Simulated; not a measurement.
**Run report: Tl7Cl8 (charge −1), nudged elastic band (part 2 of 2)**

Tl7Cl8 (defect cell, 15 atoms in the cell, total charge −1); DFT PBEsol, scalar-relativistic, plane waves, PAW, no spin polarisation; cutoff 420 eV, 4×4×4 k-mesh, Gaussian smearing of 0.05 eV. The structure derives from a Materials Project entry. It belongs to a series of runs on one base structure; here: band between the two ends.

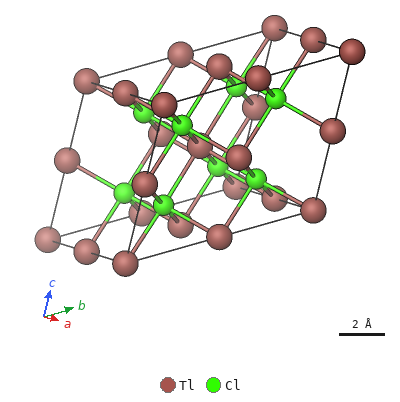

Fig. 1: The input geometry (ball-and-stick view of the cell of the calculation, seen slightly off an axis).

Output, continued:
```
  k-point 0: bands = ["-10.7122", "-10.5237", "-10.4395", "-10.4058", "-10.3914", "-10.3767", "-10.2804", "-10.2463", "-6.8313", "-6.8180", "-6.7607", "-6.7506", "-6.7349", "-6.6931", "-6.6834", "-6.6673", "-6.6622", "-6.6483", "-6.6395", "-6.6370", "-6.6258", "-6.6181", "-6.6147", "-6.6096", "-6.6046", "-6.6030", "-6.6030", "-6.6008", "-6.5900", "-6.5785", "-6.5615", "-6.5523", "-6.5430", "-6.4361", "-6.4284", "-6.4243", "-6.4243", "-6.4130", "-6.4130", "-6.3964", "-6.3843", "-6.3555", "-6.3414", "-2.1092", "-1.9709", "-1.9679", "-1.5018", "-1.1416", "-0.8075", "-0.4297", "0.1309", "0.3001", "0.6060", "0.9484", "1.0410", "1.0621", "1.1273", "1.2231", "1.2621", "1.4160", "1.4179", "1.4446", "1.4862", "1.5283", "1.5839", "1.6000", "1.6454", "1.6987", "1.7178", "1.7761", "2.6314", "2.7549", "3.0952", "3.3922", "5.4441", "5.8026", "6.1788", "6.4034", "7.0538", "7.5738", "7.8716", "7.9696", "7.9861", "8.0841", "8.1953", "8.2656", "8.3615", "8.4798", "9.2101"]
  k-point 1: bands = ["-10.6829", "-10.5137", "-10.4549", "-10.4047", "-10.4030", "-10.3925", "-10.2797", "-10.2516", "-6.8307", "-6.8185", "-6.7602", "-6.7507", "-6.7237", "-6.6850", "-6.6787", "-6.6670", "-6.6548", "-6.6352", "-6.6327", "-6.6272", "-6.6245", "-6.6208", "-6.6172", "-6.6169", "-6.6040", "-6.6026", "-6.6026", "-6.6000", "-6.5959", "-6.5895", "-6.5645", "-6.5524", "-6.5511", "-6.4375", "-6.4371", "-6.4257", "-6.4253", "-6.4149", "-6.4141", "-6.3973", "-6.3911", "-6.3554", "-6.3374", "-2.0567", "-1.8503", "-1.7499", "-1.4863", "-1.2471", "-1.2257", "-0.6108", "0.3788", "0.4214", "0.4582", "0.7932", "1.0186", "1.1206", "1.1422", "1.1983", "1.3076", "1.3164", "1.3818", "1.4534", "1.4684", "1.5067", "1.5869", "1.6248", "1.6385", "1.6675", "1.7640", "2.1873", "2.7598", "2.8224", "2.9471", "2.9895", "5.8890", "6.0947", "6.2917", "6.8066", "7.0352", "7.4626", "7.6719", "7.7323", "7.9864", "8.0322", "8.1725", "8.2906", "8.3436", "8.6266", "8.7876"]
  k-point 2: bands = ["-10.6431", "-10.4978", "-10.4859", "-10.4306", "-10.4033", "-10.3940", "-10.2801", "-10.2553", "-6.8302", "-6.8190", "-6.7598", "-6.7508", "-6.7138", "-6.6756", "-6.6695", "-6.6494", "-6.6492", "-6.6461", "-6.6317", "-6.6280", "-6.6215", "-6.6213", "-6.6191", "-6.6063", "-6.6062", "-6.6052", "-6.6036", "-6.6035", "-6.5912", "-6.5821", "-6.5804", "-6.5591", "-6.5582", "-6.4484", "-6.4388", "-6.4270", "-6.4265", "-6.4165", "-6.4157", "-6.3982", "-6.3955", "-6.3554", "-6.3346", "-1.8434", "-1.7212", "-1.5632", "-1.4892", "-1.4702", "-1.2355", "-1.1717", "0.1989", "0.6311", "0.8064", "0.9197", "0.9483", "0.9691", "0.9769", "1.1645", "1.2581", "1.2781", "1.3125", "1.4183", "1.4884", "1.4898", "1.5050", "1.6400", "1.7572", "1.9664", "2.1349", "2.2234", "2.3629", "2.5788", "2.8809", "3.1345", "6.4774", "6.6953", "6.8343", "6.8944", "6.9521", "7.2021", "7.3424", "7.3626", "7.5637", "7.9618", "8.1160", "8.3148", "8.6095", "8.6720", "8.6957"]
  k-point 35: bands = ["-10.6933", "-10.4933", "-10.4784", "-10.4041", "-10.4004", "-10.3747", "-10.2872", "-10.2489", "-6.8311", "-6.8185", "-6.7585", "-6.7511", "-6.7296", "-6.6802", "-6.6752", "-6.6396", "-6.6382", "-6.6333", "-6.6331", "-6.6242", "-6.6221", "-6.6139", "-6.6131", "-6.6112", "-6.6105", "-6.6022", "-6.6003", "-6.6001", "-6.5992", "-6.5917", "-6.5841", "-6.5760", "-6.5642", "-6.4669", "-6.4338", "-6.4244", "-6.4184", "-6.4129", "-6.4124", "-6.4046", "-6.3994", "-6.3484", "-6.3377", "-1.8890", "-1.7534", "-1.6406", "-1.5623", "-1.4982", "-1.3444", "-0.8134", "0.5082", "0.7696", "0.8002", "0.9416", "0.9656", "0.9680", "1.0210", "1.1849", "1.2800", "1.3257", "1.3335", "1.3452", "1.4397", "1.4821", "1.5077", "1.6510", "1.8102", "1.8181", "2.1002", "2.1627", "2.4050", "2.4177", "2.6930", "2.8465", "6.3143", "6.3883", "6.4678", "7.1976", "7.4443", "7.4685", "7.5024", "7.7862", "7.8362", "8.0813", "8.1138", "8.1406", "8.1590", "8.3764", "8.7222"]
this run last wrote the band of iteration 6 to [file]; this run last wrote the band within `neb.f_tol` of iteration 5 to [file]
--- NEB band (3 images, 6 band iterations, 62 SCF iterations) ---
  forward barrier  = 0.582010 eV
  backward barrier = 0.582010 eV
  lagrangian_above_aufbau_ev (what the smearing adds, to first order; not taken off the barriers): saddle image -0.000000 eV, end points -0.000000 and -0.000000 eV
  climbing image's point = of an order that was not read
  energies are F+E_penalty+E_count in eV, relative to image 0
  image     s (Å)  Δ vs image 0  max|band force component| (eV/Å)
      0    0.0000      0.000000                                 —
  *   1    2.5626      0.582010                          1.958e-2
      2    5.1252     -0.000000                                 —
  climbing-image geometry (image 1):
  cell:  # Å, volume = 507.0703 Å³
    - [0.0, 6.3291597576, -6.3291597576]
    - [-6.3291597576, 0.0, -6.3291597576]
    - [-6.3291597576, 6.3291597576, 0.0]
  atoms:
    - { symbol: Tl, position: [-0.24999988638566473, 0.9999998702495907, 0.49999994458619335] }
    - { symbol: Tl, position: [0.4871270292062973, 0.5438638035620429, 0.4818821905480908] }
    - { symbol: Tl, position: [0.012872993686038003, 0.4561362742558107, 0.5181177554610934] }
    - { symbol: Tl, position: [0.4871270100492653, -0.018117703346585273, 0.043863678113878174] }
    - { symbol: Tl, position: [0.01287299794030261, 1.0181178543484264, -0.04386377267230934] }
    - { symbol: Tl, position: [0.4656370036593681, 0.49999996347990816, 8.805846068993262e-8] }
    - { symbol: Tl, position: [0.03436291927661811, 0.4999999027724111, 4.7592128682438783e-8] }
    - { symbol: Cl, position: [0.7767015724439552, 0.7591912093508144, 0.25919108807334157] }
    - { symbol: Cl, position: [0.20491606216792096, 0.759191240608271, 0.25919117563049715] }
    - { symbol: Cl, position: [0.7499999488052091, 0.3181166411247605, 0.18188343248257] }
    - { symbol: Cl, position: [0.25000001040781783, 0.22547305181775548, 0.2745269480229841] }
    - { symbol: Cl, position: [0.7499999836524158, 0.6818833403562043, 0.8181166785419224] }
    - { symbol: Cl, position: [0.24999996999668084, 0.7745268266937189, 0.7254732272937796] }
    - { symbol: Cl, position: [0.723298447530107, 0.2408088718666136, 0.7408087972587465] }
    - { symbol: Cl, position: [0.2950839375636689, 0.24080885286025744, 0.7408087210086234] }
```

The last band as extended XYZ (Å, eV, eV/Å):
```
15
Lattice="0.0000 6.3292 -6.3292 -6.3292 0.0000 -6.3292 -6.3292 6.3292 0.0000" Properties=species:S:1:pos:R:3:forces:R:3 image=0 energy=-87565.83482
Tl   -9.4937    3.1646   -6.3292    0.0000   0.0000   0.0000
Tl   -6.3292    6.3292   -6.3292    0.0000   0.0000   0.0000
Tl   -6.3292    3.1646   -3.1646    0.0000   0.0000   0.0000
Tl    0.0000    3.1646   -3.1646    0.0000   0.0000   0.0000
Tl   -6.3292    0.0000   -6.3292    0.0000   0.0000   0.0000
Tl   -3.1646    3.1646   -6.3292    0.0000   0.0000   0.0000
Tl   -3.1646    0.0000   -3.1646    0.0000   0.0000   0.0000
Cl   -6.2831    6.3292   -9.4937   -0.0058   0.0000   0.0000
Cl   -6.3292    3.1646   -6.3292    0.0000   0.0000   0.0000
Cl   -3.1646    6.3292   -6.3752    0.0000   0.0000   0.0058
Cl   -3.1646    3.1185   -3.1646    0.0000   0.0058   0.0000
Cl   -9.4937    9.5398   -9.4937    0.0000  -0.0058   0.0000
Cl   -9.4937    6.3292   -6.2831    0.0000   0.0000  -0.0058
Cl   -6.3292    9.4937   -6.3292    0.0000   0.0000   0.0000
Cl   -6.3752    6.3292   -3.1646    0.0058   0.0000   0.0000
15
Lattice="0.0000 6.3292 -6.3292 -6.3292 0.0000 -6.3292 -6.3292 6.3292 0.0000" Properties=species:S:1:pos:R:3:forces:R:3 image=1 energy=-87565.25281
Tl   -9.4937    1.5823   -4.7469    0.0000   0.0000   0.0000
Tl   -6.4921    6.1330   -6.5253   -0.0021   0.0166   0.0166
Tl   -6.1662    3.3607   -2.9684    0.0021  -0.0166  -0.0166
Tl   -0.1630    3.3607   -2.9684   -0.0021  -0.0166  -0.0166
Tl   -6.1662   -0.1961   -6.5253    0.0021   0.0166   0.0166
Tl   -3.1646    2.9471   -6.1117    0.0000   0.0044  -0.0044
Tl   -3.1646    0.2175   -3.3821    0.0000  -0.0044   0.0044
Cl   -6.4455    6.5563   -9.7209   -0.0093   0.0196  -0.0196
Cl   -6.4455    2.9374   -6.1020   -0.0093  -0.0196   0.0196
Cl   -3.1646    5.8980   -6.7603    0.0000   0.0164   0.0164
Cl   -3.1646    3.3198   -3.0093    0.0000   0.0002   0.0002
Cl   -9.4937    9.9249   -9.0626    0.0000  -0.0164  -0.0164
Cl   -9.4937    6.1739   -6.4844    0.0000  -0.0002  -0.0002
Cl   -6.2128    9.2666   -6.1020    0.0093  -0.0196   0.0196
Cl   -6.2128    6.5563   -3.3918    0.0093   0.0196  -0.0196
15
Lattice="0.0000 6.3292 -6.3292 -6.3292 0.0000 -6.3292 -6.3292 6.3292 0.0000" Properties=species:S:1:pos:R:3:forces:R:3 image=2 energy=-87565.83482
Tl   -9.4937    0.0000   -3.1646    0.0000   0.0000   0.0000
Tl   -6.3292    6.3292   -6.3292    0.0000   0.0000   0.0000
Tl   -6.3292    3.1646   -3.1646    0.0000   0.0000   0.0000
Tl    0.0000    3.1646   -3.1646    0.0000   0.0000   0.0000
Tl   -6.3292    0.0000   -6.3292    0.0000   0.0000   0.0000
Tl   -3.1646    3.1646   -6.3292    0.0000   0.0000   0.0000
Tl   -3.1646    0.0000   -3.1646    0.0000   0.0000   0.0000
Cl   -6.3292    6.3292   -9.4937    0.0000   0.0000   0.0000
Cl   -6.2831    3.1646   -6.3292   -0.0058   0.0000   0.0000
Cl   -3.1646    6.2831   -6.3292    0.0000   0.0058   0.0000
Cl   -3.1646    3.1646   -3.2107    0.0000   0.0000   0.0058
Cl   -9.4937    9.4937   -9.4477    0.0000   0.0000  -0.0058
Cl   -9.4937    6.3752   -6.3292    0.0000  -0.0058   0.0000
Cl   -6.3752    9.4937   -6.3292    0.0058   0.0000   0.0000
Cl   -6.3292    6.3292   -3.1646    0.0000   0.0000   0.0000
```

The run was set up as follows.

Input file:
```yaml
crystal:
  lattice:
    - [0.0, 6.3291597576, -6.3291597576]
    - [-6.3291597576, 0.0, -6.3291597576]
    - [-6.3291597576, 6.3291597576, 0.0]
  atoms:
    - { symbol: Tl, position: [0.0, 1.0, 0.5] }
    - { symbol: Tl, position: [0.5, 0.5, 0.5] }
    - { symbol: Tl, position: [0.0, 0.5, 0.5] }
    - { symbol: Tl, position: [0.5, 0.0, 0.0] }
    - { symbol: Tl, position: [0.0, 1.0, 0.0] }
    - { symbol: Tl, position: [0.5, 0.5, 0.0] }
    - { symbol: Tl, position: [0.0, 0.5, 0.0] }
    - { symbol: Cl, position: [0.7536404408, 0.7463595592, 0.2463595592] }
    - { symbol: Cl, position: [0.25, 0.75, 0.25] }
    - { symbol: Cl, position: [0.7536404408, 0.2536404408, 0.2463595592] }
    - { symbol: Cl, position: [0.2463595592, 0.2536404408, 0.2463595592] }
    - { symbol: Cl, position: [0.7536404408, 0.7463595592, 0.7536404408] }
    - { symbol: Cl, position: [0.2463595592, 0.7463595592, 0.7536404408] }
    - { symbol: Cl, position: [0.75, 0.25, 0.75] }
    - { symbol: Cl, position: [0.2463595592, 0.2536404408, 0.7536404408] }
total_charge: -1
basis:
  ecutwfc: 420
kpoints:
  mp_grid: { grid: [4, 4, 4] }
hamiltonian:
  xc: pbesol
scf:
  occupations: { method: gaussian, width: 0.05 }
output:
  forces: true
neb:
  images: 1
  f_tol: 0.05
  max_iterations: 60
  order_check: false
  final_atoms:
    - { symbol: Tl, position: [-0.5, 1.0, 0.5] }
    - { symbol: Tl, position: [0.5, 0.5, 0.5] }
    - { symbol: Tl, position: [0.0, 0.5, 0.5] }
    - { symbol: Tl, position: [0.5, 0.0, 0.0] }
    - { symbol: Tl, position: [0.0, 1.0, 0.0] }
    - { symbol: Tl, position: [0.5, 0.5, 0.0] }
    - { symbol: Tl, position: [0.0, 0.5, 0.0] }
    - { symbol: Cl, position: [0.75, 0.75, 0.25] }
    - { symbol: Cl, position: [0.2536401944, 0.7463598056, 0.2463598056] }
    - { symbol: Cl, position: [0.7463598056, 0.2536401944, 0.2463598056] }
    - { symbol: Cl, position: [0.2536401944, 0.2536401944, 0.2463598056] }
    - { symbol: Cl, position: [0.7463598056, 0.7463598056, 0.7536401944] }
    - { symbol: Cl, position: [0.2536401944, 0.7463598056, 0.7536401944] }
    - { symbol: Cl, position: [0.7463598056, 0.2536401944, 0.7536401944] }
    - { symbol: Cl, position: [0.25, 0.25, 0.75] }
```

Command:
```bash
dft run input.yaml --threads 4 --pin off --max-ram 9216MiB --backend cpu --events-out ev --progress --plain --runs-dir out
```

Summary:

```csv
quantity,value
outcome,converged
"highest image above the start",0.582 eV
"highest image above the end",0.582 eV
electrons treated,148
hardware,"4 threads of Arm Neoverse V1, 24 GiB of memory available, shared host"
wall time,5.6 min (CPU time 22 min)
peak memory,2.8 GiB
```

Notes:

Spin–orbit coupling is left out, which matters for Tl. Whether the highest image is a saddle point, and of what order, was not checked.
